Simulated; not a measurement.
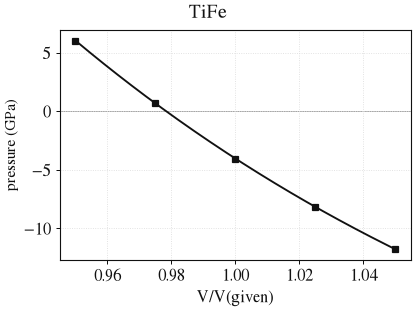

The figure shows the pressure against V/V(given) for TiFe, space group Pm-3m (No. 221).

Structure:
```
CELL_PARAMETERS angstrom
2.97600 0.00000 0.00000
0.00000 2.97600 0.00000
0.00000 0.00000 2.97600
ATOMIC_POSITIONS crystal
Ti 0.50000 0.50000 0.50000
Fe 0.00000 0.00000 0.00000
```

Calculation: periodic Kohn-Sham DFT of a crystal at fixed atoms, scaled to the stated factor times the given cell; pressure positive in compression. Level: PBE, collinear spin. The state reached is without moments.

method frozen-core PAW; relativity scalar; k mesh 11×11×11; occupations Fermi–Dirac; smearing width 0.05 eV; wave cutoff 420 eV; PAW set soft_2.

V(given) is 13.18 Å³/atom.

> What does the pressure do across the range?

It falls from 6.0 GPa at V/V(given) 0.950 to −11.8 GPa at 1.050, and changes sign near 0.979.

> What does the calculation give for the volume at zero pressure from a fit of the pressures?

12.9 Å³/atom.

Caveats: the moment on Fe can depend on the start.

The computed values:

| V/V(given) | pressure (GPa) |
| --- | --- |
| 0.950 | 6.0 |
| 0.975 | 0.7 |
| 1.000 | −4.0 |
| 1.025 | −8.2 |
| 1.050 | −11.8 |

Timing: 5 timed runs behind this (inputs of 2 atoms) took 8.1 to 23 s of wall time each (median 9.4 s), on one thread of Arm Neoverse V1. Launch command: `dft run input.yaml --threads 1 --pin off --max-ram 3072MiB --backend cpu --events-out ev --progress --plain --runs-dir out`. The hosts were shared, and the program was a development build.
